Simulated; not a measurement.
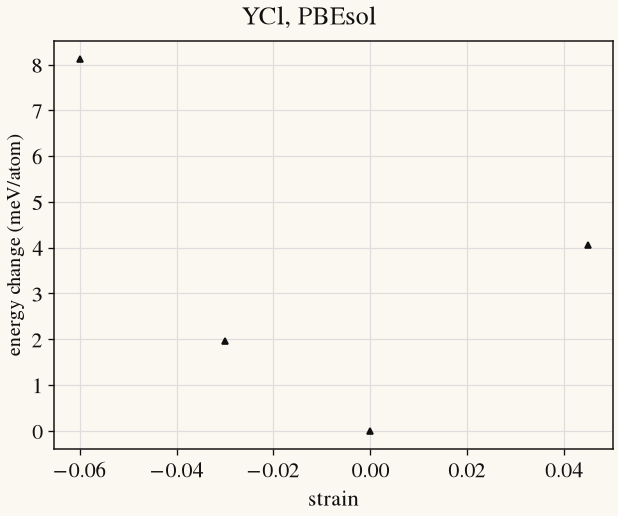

The plot gives the computed energy change against strain for YCl, space group R-3m (No. 166).

Structure:
```yaml
crystal:
  lattice:
    - [1.87615, 1.08320, 9.17500]
    - [-1.87615, 1.08320, 9.17500]
    - [0.00000, -2.16639, 9.17500]
  atoms:
    - { symbol: Y, position: [0.21683, 0.21683, 0.21683] }
    - { symbol: Y, position: [0.78317, 0.78317, 0.78317] }
    - { symbol: Cl, position: [0.38830, 0.38830, 0.38830] }
    - { symbol: Cl, position: [0.61170, 0.61170, 0.61170] }
```

Computed with an electronic-structure code: homogeneous strain of a crystal along one Voigt pattern with engineering shear, fractional coordinates fixed, by plane-wave density functional theory with PAW datasets, free energies less that of the undisturbed cell; scalar-relativistic. Level: PBEsol, no spin polarisation.

wave cutoff 420 eV; k mesh 12×12×12; occupations Gaussian; smearing width 0.15 eV; k shift (0, 0, 0) (mesh steps); start as given; strain pattern (0, 0, 0, 1, 0, 0) (xx yy zz yz xz xy with engineering shear).

Question: Is the starting structure at a minimum along this coordinate?

Answer: Yes: the energy rises on both sides of the starting structure, which is therefore a minimum along this path.

Note: no spin polarisation, a magnetic state may lie lower; reference crystal is not relaxed.

Cost: 4 of the runs behind this (PBEsol single point; inputs of 4 atoms) took 26 to 96 s of wall time each, on one thread of Arm Neoverse V1. Launch command: `dft run input.yaml --threads 1 --pin off --max-ram 2560MiB --backend cpu --events-out ev --progress --plain --runs-dir out`. The hosts were shared with other jobs. The program was a development build.
